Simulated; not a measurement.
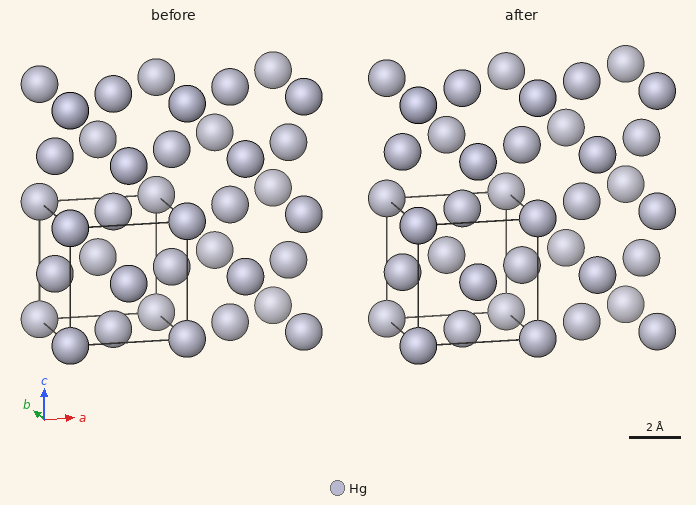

Left: a symmetric starting cell of Hg. Right: the same structure after one change, at the same scale. Style: spheres-only. Shown: the conventional cell (4 times the calculation's cell), repeated 2 × 1 × 2 with one cell outlined, slightly off an axis. Lengths and directions refer to the drawn axes.

All numbers below come from DFT r2SCAN, scalar-relativistic, plane waves, PAW. Set-up: plane-wave cutoff 500 eV; k-point mesh 12 × 12 × 12; occupations gaussian; smearing width 0.05 eV; no spin polarisation.

Q: What was changed?

A: All lengths are scaled by +2.3 % (volume +7.0 %), the atoms keeping their fractional coordinates. No relaxation follows. The starting cell wasn't computed here and needn't be at equilibrium, so the pressure needn't be due to the change alone.

Q: How do the computed properties respond?

A: The pressure is −0.4 GPa (not all of it need come from the change, since the unchanged cell can be under pressure at this level too). All forces vanish by symmetry. Near-neighbour distances before and after: Hg–Hg 3.383 → 3.460 Å. The space group stays Fm-3m (No. 225).

Cost: the r2SCAN single point behind this took 8.8 s on one thread (processor not recorded). Launch command: `dft run input.yaml --threads 1 --pin off --max-ram 1331MiB --backend cpu --events-out ev --progress --plain --runs-dir out`. The program was a development build.
